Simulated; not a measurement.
System: BeS.

The calculation's input:

```
crystal:
  lattice:
    - [0.0, 2.4343066148, 2.4343066148]
    - [2.4343066148, 0.0, 2.4343066148]
    - [2.4343066148, 2.4343066148, 0.0]
  atoms:
    - { symbol: Be, position: [0.0, 0.0, 0.0] }
    - { symbol: S, position: [0.25, 0.25, 0.25] }
kpoints:
  mp_grid: { grid: [10, 10, 10] }
  band_path:
    path:
      - [[0.0, 0.0, 0.0], [-0.5, -0.5, -7.012056824148e-34], [-0.375, -0.375, 0.25]]
      - [[-0.375, 3.685728626454e-18, 0.375], [0.0, 0.0, 0.0], [2.457152417636e-18, 2.457152417636e-18, 0.5], [-0.5, -0.25, 0.25], [-0.5, -0.5, -7.012056824148e-34]]
    npoints: 10
hamiltonian:
  xc: pbe
scf:
  occupations: { method: fermi_dirac, width: 0.02 }
  n_extra_bands: 4
output:
  forces: true
  stress: true
  eigenvalues: true
  write_density: true
  write_potential: true
  elf: true
  volumetric_format: npy
```

Run with:

```sh
dft run input.yaml --threads 2 --pin off --max-ram 2211MiB --backend cpu --events-out ev --progress --plain --runs-dir out
```

Below, planes, directions and counts refer to the conventional cell (a = 4.87 Å, b = 4.87 Å, c = 4.87 Å, α = 90.00°, β = 90.00°, γ = 90.00°).

Space group F-43m; started from the measured structure prototype, which need not be the ambient phase.

Computed with DFT, PBE, plane waves, PAW.

Q: What will maps of the valence pseudo-density and electron localisation function show?

A: Be–S (2.11 Å): ρ at the midpoint is about 0.66 e/Å³; the ELF peaks at about 0.95 between the atoms; a shared but strongly polarised pair.

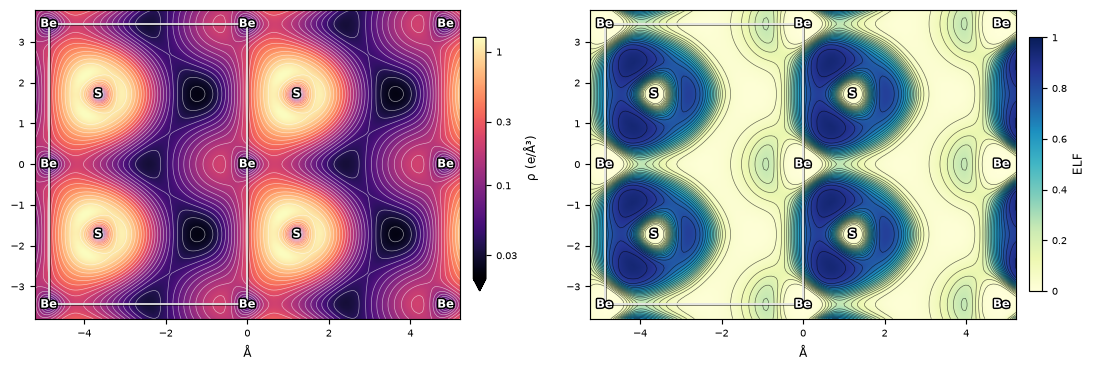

Computed valence pseudo-density and electron localisation function on the (101) plane of the conventional cell, in this order. 

Core electrons are frozen (PAW), and the valence fields are smoothed inside the atomic spheres.

Timing: the PBE band structure behind this (2 atoms in its input) needed 1.8 s on 2 threads (processor not recorded). The program was a development build.
